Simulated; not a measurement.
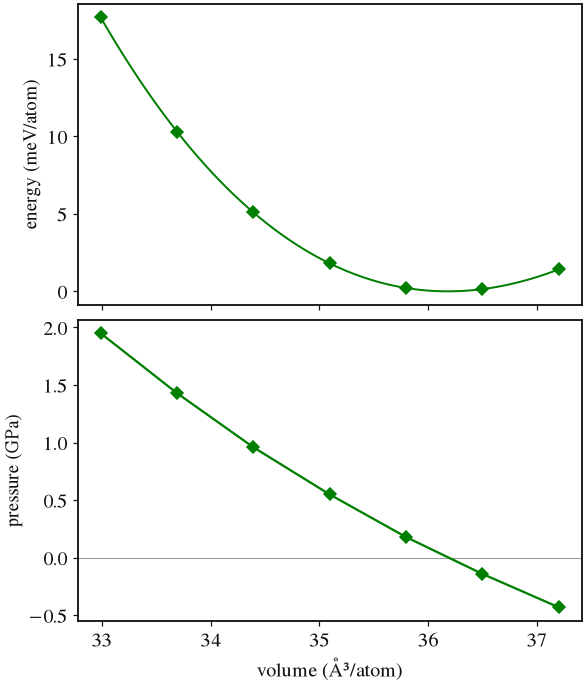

The plot gives the computed energy and pressure against volume for RbCl, space group Fm-3m (No. 225).

Starting cell:
```yaml
crystal:
  lattice:
    - [0.00000, 3.27400, 3.27400]
    - [3.27400, 0.00000, 3.27400]
    - [3.27400, 3.27400, 0.00000]
  atoms:
    - { symbol: Rb, position: [0.00000, 0.00000, 0.00000] }
    - { symbol: Cl, position: [0.50000, 0.50000, 0.50000] }
```

Method: plane-wave DFT, no spin polarisation; energies at scaled volumes of the given cell, shape and fractions fixed, counted from the fit's minimum, third-order Birch-Murnaghan fit. Level: r2SCAN.

- k mesh: 7×7×7
- occupations: Fermi–Dirac
- smearing width: 0.05 eV
- potentials: built-in PAW
- wave cutoff: 500 eV
- density cutoff: 2000 eV

How stiff is the solid, and where is its volume at rest?

Answer. A third-order Birch–Murnaghan fit gives V0 = 36.18 Å³/atom, B0 = 16.7 GPa and B′ = 5.1.

How does the pressure vary with volume?

Answer. It falls from 1.95 GPa at volume 32.99 Å³/atom to −0.43 GPa at 37.20 Å³/atom, and changes sign near 36.19 Å³/atom.

The computed values:

```csv
volume (Å³/atom),energy (meV/atom),pressure (GPa)
32.99,17.68,1.95
33.69,10.31,1.43
34.39,5.10,0.96
35.09,1.81,0.55
35.80,0.21,0.18
36.50,0.15,-0.14
37.20,1.41,-0.43
```

Run time: the r2SCAN equation of state behind this (2 atoms in its input) took 16 s on 2 threads of AMD EPYC 7R43 (Zen 3). The host was shared, so the time is rough. The program was a development build.
